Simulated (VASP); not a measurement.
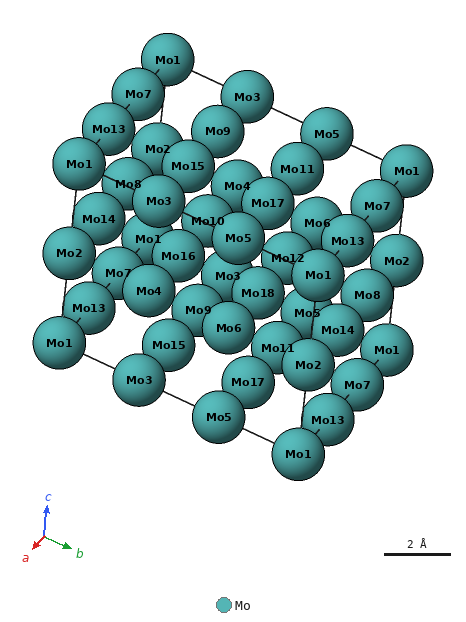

Fig. 1: The input geometry (spheres-only view of the cell of the calculation, seen at an oblique angle; atoms are numbered from 1 in the order of the input). An atom can appear more than once, as a periodic image.

Single-point calculation of Mo

- system: Mo (18 atoms in the cell)
- method: Kohn-Sham DFT of a periodic cell, PBE, VASP PAW PBE potentials, recommended (VASP 6.6.1)

The structure derives from a Materials Project entry. The run did not end well. It belongs to a series of runs on one base structure; here: grid = ENCUT=400 dk=0.27 cell=3x3x2 ISMEAR=1 SIGMA=0.1 LREAL=Auto EDIFF=1e-06.

### INCAR
```
SYSTEM = Mo
PREC     = Accurate       ! precision mode
ENCUT    = 400            ! plane-wave cutoff, eV
EDIFF    = 1E-6           ! SCF threshold, eV
ISMEAR   = 1              ! smearing method
SIGMA    = 0.1            ! smearing width, eV
LREAL    = Auto         
LASPH    = .TRUE.         ! aspherical terms in the spheres
NELM     = 120            ! most SCF steps
ALGO     = Fast           ! electronic algorithm
ISIF     = 2              ! what is computed and relaxed
LWAVE    = .FALSE.        ! write WAVECAR
LCHARG   = .FALSE.        ! write CHGCAR
GGA      = PE             ! functional
NBANDS   = 144            ! bands
```

### KPOINTS
```
regular mesh
0
G
  4 4 6
  0 0 0
```

### POSCAR
```
Mo
1.0
   -4.7514269157      4.7514269157      4.7514269157
    4.7514269157     -4.7514269157      4.7514269157
    3.1676179438      3.1676179438     -3.1676179438
Mo
18
Direct
    0.0000000000      0.0000000000      0.0000000000
    0.0000000000      0.0000000000      0.5000000000
    0.0000000000      0.3333333333      0.0000000000
    0.0000000000      0.3333333333      0.5000000000
    0.0000000000      0.6666666667      0.0000000000
    0.0000000000      0.6666666667      0.5000000000
    0.3333333333      0.0000000000      0.0000000000
    0.3333333333      0.0000000000      0.5000000000
    0.3333333333      0.3333333333      0.0000000000
    0.3333333333      0.3333333333      0.5000000000
    0.3333333333      0.6666666667      0.0000000000
    0.3333333333      0.6666666667      0.5000000000
    0.6666666667      0.0000000000      0.0000000000
    0.6666666667      0.0000000000      0.5000000000
    0.6666666667      0.3333333333      0.0000000000
    0.6666666667      0.3333333333      0.5000000000
    0.6666666667      0.6666666667      0.0000000000
    0.6666666667      0.6666666667      0.5000000000
```

Command:
```bash
cat potpaw_PBE.64/Mo_sv/POTCAR > POTCAR
mpirun -np 1 vasp_std > vasp.out
```

### OSZICAR
```
N       E                     dE             d eps       ncg     rms          rms(c)
DAV:   1     0.295788446700E+04    0.29579E+04   -0.13739E+05  9952   0.153E+03
DAV:   2    -0.567285990490E+02   -0.30146E+04   -0.29444E+04 10336   0.538E+02
DAV:   3    -0.203445724567E+03   -0.14672E+03   -0.14168E+03 13160   0.100E+02
DAV:   4    -0.208793315947E+03   -0.53476E+01   -0.51998E+01 11920   0.139E+01
DAV:   5    -0.208959908687E+03   -0.16659E+00   -0.16429E+00 12112   0.229E+00    0.600E+01
RMM:   6    -0.198403230837E+03    0.10557E+02   -0.21773E+01  9836   0.152E+01    0.181E+01
RMM:   7    -0.197026328303E+03    0.13769E+01   -0.11667E+01 10452   0.880E+00    0.547E+00
RMM:   8    -0.197062000521E+03   -0.35672E-01   -0.11406E+00 11572   0.278E+00    0.194E+00
RMM:   9    -0.197066721888E+03   -0.47214E-02   -0.34807E-01 11939   0.117E+00    0.158E-01
RMM:  10    -0.197073237686E+03   -0.65158E-02   -0.68413E-02 13346   0.432E-01    0.237E-01
RMM:  11    -0.197073336611E+03   -0.98925E-04   -0.88024E-03 12361   0.186E-01    0.674E-02
```

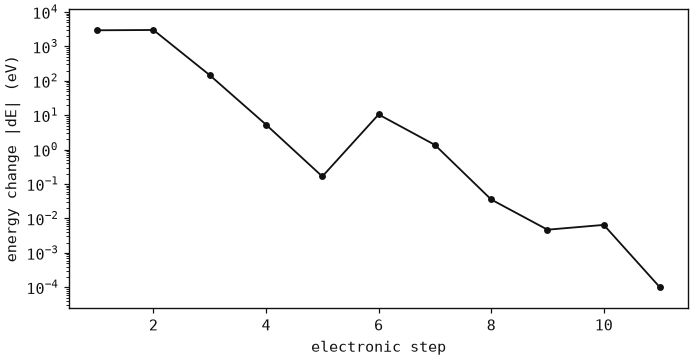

Fig. 2: Convergence of the self-consistent field: energy change |dE| against the electronic step. It takes 11 electronic steps. The density is held fixed in the first few steps, and dE rises again when its update begins.

### Parts of OUTCAR
```
SYSTEM = Mo
   PREC = Accurate
   ENCUT = 400
   EDIFF = 1E-6
   ISMEAR = 1
   LREAL = Auto
   LASPH = .TRUE.
   NELM = 120
   ISIF = 2
   GGA = PE

 Found     34 irreducible k-points:

 Following reciprocal coordinates:
            Coordinates               Weight
  0.000000  0.000000  0.000000      1.000000
  0.250000  0.000000  0.000000      4.000000
  0.500000  0.000000  0.000000      2.000000
  0.250000  0.250000  0.000000      2.000000
  0.500000  0.250000  0.000000      4.000000
 -0.250000  0.250000  0.000000      2.000000
   k-points           NKPTS =     34   k-points in BZ     NKDIM =     34   number of bands    NBANDS=    144
   number of dos      NEDOS =    301   number of ions     NIONS =     18
   total plane-waves  NPLWV = 104976
   dimension x,y,z NGX =    54 NGY =   54 NGZ =   36
   dimension x,y,z NGXF=   108 NGYF=  108 NGZF=   72
   ions per type =              18
   NGX,Y,Z   is equivalent  to a cutoff of  10.91, 10.91, 10.91 a.u.
   NGXF,Y,Z  is equivalent  to a cutoff of  21.82, 21.82, 21.82 a.u.
 SYSTEM =  Mo
   PREC   = accura    normal or accurate (medium, high low for compatibility)
   ISTART =      0    job   : 0-new  1-cont  2-samecut
   ICHARG =      2    charge: 1-file 2-atom 10-const
   ISPIN  =      1    spin polarized calculation?
   LNONCOLLINEAR =      F non collinear calculations
   LSORBIT =      F    spin-orbit coupling
   LASPH  =      T    aspherical Exc in radial PAW
   ENCUT  =  400.0 eV  29.40 Ry    5.42 a.u.  13.42 13.42  8.95*2*pi/ulx,y,z
   NELM   =    120;   NELMIN=  2; NELMDL= -5     # of ELM steps
   EDIFF  = 0.1E-05   stopping-criterion for ELM
   LREAL  =      T    real-space projection
   EDIFFG = 0.1E-04   stopping-criterion for IOM
   NSW    =      0    number of steps for IOM
   IBRION =     -1    ionic relax: 0-MD 1-quasi-New 2-CG
   NFREE  =      0    steps in history (QN), initial steepest desc. (CG)
   ISIF   =      2    stress and relaxation
   ISYM   =      2    0-nonsym 1-usesym 2-fastsym
   POTIM  = 0.5000    time-step for ionic-motion
   TEBEG  =    0.0;   TEEND  =   0.0 temperature during run
   PSTRESS=    0.0 pullay stress
   NELECT =     252.0000    total number of electrons
   NUPDOWN=      -1.0000    fix difference up-down
   EMIN   =  10.00;   EMAX   =-10.00  energy-range for DOS
   EFERMI =   0.00;   METHOD = LEGACY
   ISMEAR =     1;   SIGMA  =   0.10  broadening in eV -4-tet -1-fermi 0-gaus
   EFERMI_NEDOS =   21; number of points for ismear=-14 and -15
   IALGO  =     68    algorithm
   IMIX   =      4    mixing-type and parameters
     AMIX     =   0.40;   BMIX     =  1.00
     AMIX_MAG =   1.60;   BMIX_MAG =  1.00
  volume/ion in A,a.u.               =      15.89       107.24
  Fermi-wavevector in a.u.,A,eV,Ry     =   1.569380  2.965698 33.510508  2.462953
  Thomas-Fermi vector in A             =   2.671271
   LORBIT       =      0    0 simple, 1 ext, 2 COOP (PROOUT), +10 PAW based schemes
   GGA     = PE    functional components
   LHFCALC =     F    Hartree Fock is set to
   AEXX    =    0.0000 exact exchange contribution
   IVDW    =     0    specifies the selected vdW correction
   LEPSILON=     F    determine dielectric tensor
   LRPA    =     F    only Hartree local field effects (RPA)
 non-spin polarized calculation
 RMM-DIIS sequential band-by-band and
 Methfessel and Paxton  Order N= 1 SIGMA  =   0.10
  energy-cutoff  :      400.00
  volume of cell :      286.05
 maximum number of plane-waves:      5232
 NGX is ok and might be reduce to    54
   NGX = 27   NGY = 27   NGZ = 17

 number of electron     252.0000094 magnetization

 Free energy of the ion-electron system (eV)
  ---------------------------------------------------
  ext. energy  EPLUGINS =         0.00000000
  ---------------------------------------------------
  free energy    TOTEN  =      -197.07333661 eV

  energy without entropy =     -197.06482388  energy(sigma->0) =     -197.07049904

------------------------ aborting loop because hard stop was set ---------------------------------------
```

### Outcome

```csv
quantity,value
outcome,stopped at the time limit
space group (tolerance 0.01 Å),Im-3m (229)
hardware,"1 thread of Intel Xeon (Sapphire Rapids), 256 GiB of memory available, shared host"
wall time,26 min
```

Settings noted for this run: grid = ENCUT=400 dk=0.27 cell=3x3x2 ISMEAR=1 SIGMA=0.1 LREAL=Auto EDIFF=1e-06. The run was cut off by its time limit, so the output is incomplete.
